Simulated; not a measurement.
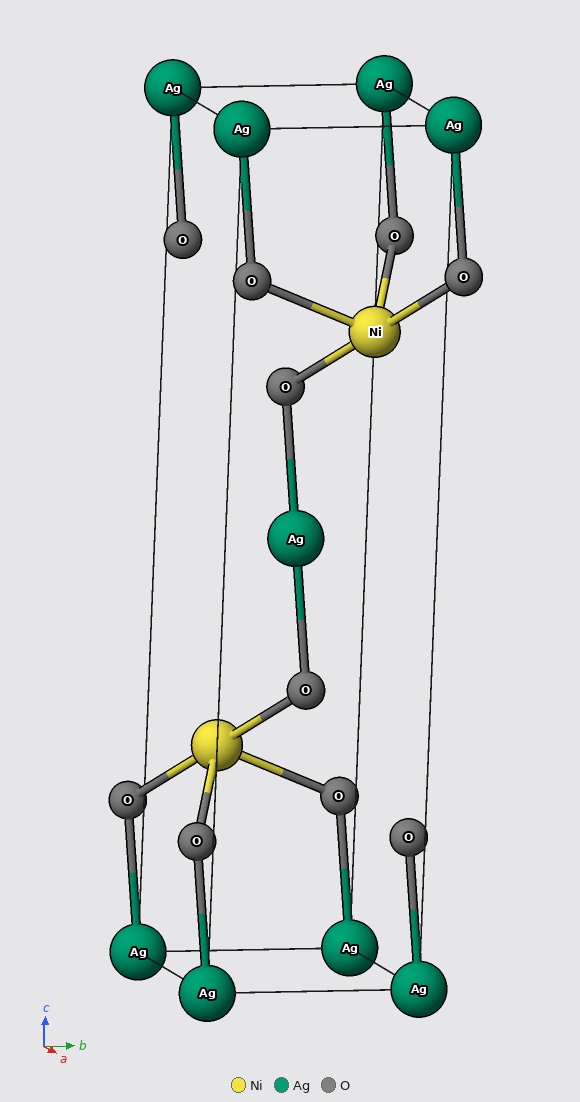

The crystal in a ball-and-stick representation, seen slightly off an axis. Atoms at the boundary of the cell (the run's own, in a reduced setting) (the box) are drawn once for each face, edge or corner they touch.

```cif
data_structure
_symmetry_space_group_name_H-M 'P 1'
_symmetry_Int_Tables_number 1
_cell_length_a 2.9608
_cell_length_b 2.9608
_cell_length_c 12.4555
_cell_angle_alpha 83.174
_cell_angle_beta 83.174
_cell_angle_gamma 60.000
_cell_volume 93.67
loop_
_atom_site_label
_atom_site_type_symbol
_atom_site_fract_x
_atom_site_fract_y
_atom_site_fract_z
_atom_site_occupancy
Ni1 Ni 0.75000 0.75000 0.75000 1
Ni2 Ni 0.25000 0.25000 0.25000 1
Ag1 Ag 0.00000 0.00000 0.00000 1
Ag2 Ag 0.50000 0.50000 0.50000 1
O1 O 0.94225 0.94225 0.17325 1
O2 O 0.44225 0.44225 0.67325 1
O3 O 0.55775 0.55775 0.32675 1
O4 O 0.05775 0.05775 0.82675 1
```

The numbers come from an electronic-structure code, DFT, PAW plane waves, PBE+U, using E_cut = 420 eV, k-points about 0.35 Å⁻¹ apart, Fermi-Dirac smearing of 0.1 eV, U_eff = 1.36 eV on Ni d, collinear spins.

Which magnetic order comes out?

Answer. In the lowest state found: ferromagnetic (within this cell). Site moments: 2 Ni +0.9 μB. The net spin moment of the whole cell is 2.0 μB, including what lies between the atoms and on sites without an arrow.

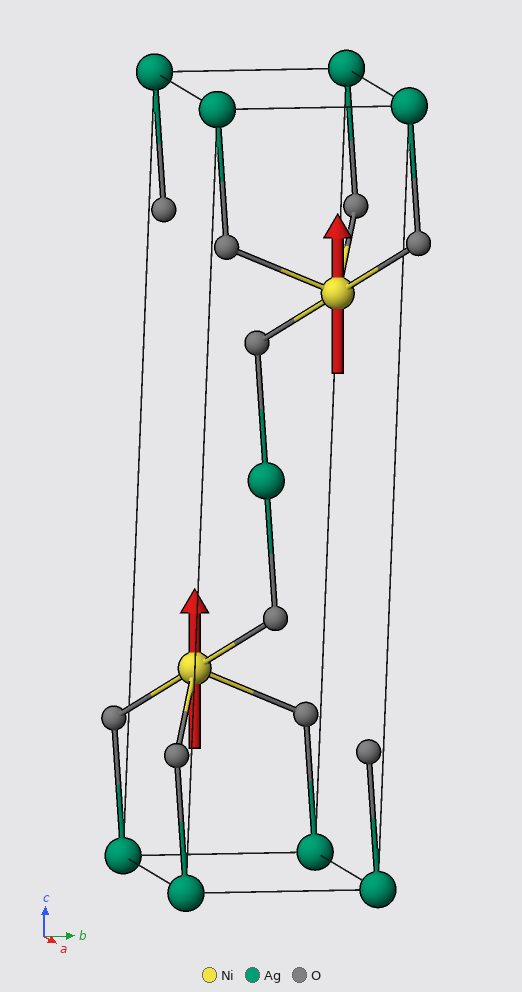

Arrows are the site magnetic moments above 0.25 μB (those induced on non-metal atoms are left out); longer means larger, and red and blue are up and down (without spin-orbit coupling the axis itself is arbitrary).

The picture shows a structure as deposited in the Crystallography Open Database, scaled to 102.2 % of the listed volume; the geometry isn't optimised. It was the input of a calculation with the program.

Cost: the run behind this (8 atoms in its input) took 2.4 min of wall time on one thread (processor not recorded). The program was a development build.
